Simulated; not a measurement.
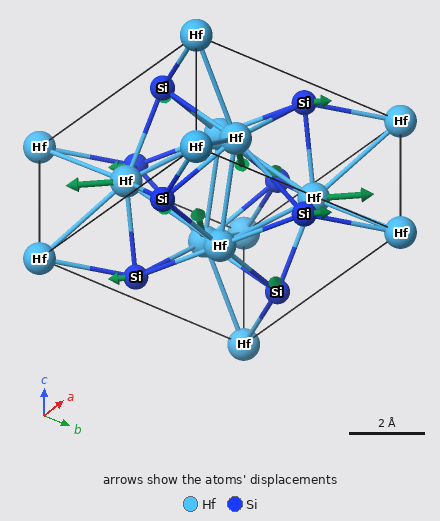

Lattice vibrations of a crystal of Hf3Si2, space group P4/mbm (No. 127), at the zone centre. The optical levels lie at 98, 107, 119, 121, 123 (×2), 128, 133 (×2), 139 (×2), 150, 151 (×2), 152, 314 (×3), 319 (×2), 326 (×2), 330 (×2), 336, 411, 427 cm⁻¹. One mode is drawn. Displacements are drawn as green arrows; their common scale and sign are arbitrary. The picture is a ball-and-stick view of the cell of the calculation, seen from a free direction.

Theory: DFT LDA, scalar-relativistic, plane waves, PAW. Set-up: plane-wave cutoff 420 eV; k-point mesh 6 × 6 × 10; occupations fermi dirac; smearing width 0.15 eV; no spin polarisation.

The frequencies depend somewhat on the k-mesh and the smearing.

### Which of these frequencies is the drawn mode's?

The level at 107 cm⁻¹. This is the B₁g mode, optical level 2 of 18, counted from below (close levels taken together), Raman-active by symmetry. The Hf (2a) atoms stay at rest; atoms of one kind move against one another, with no net shift of any sublattice; the kinetic energy is shared as Hf 98 %, Si 2 %.

The LDA phonon run behind this took 9.4 min (wall time) on 4 threads of virtual AMD Turin (Zen 5), with a peak memory of 6 GiB. Launch command: `dft run input.yaml --threads 4 --pin off --max-ram 12288MiB --backend cpu --events-out ev --progress --plain --runs-dir out`. The host was shared, and the program was a development build.
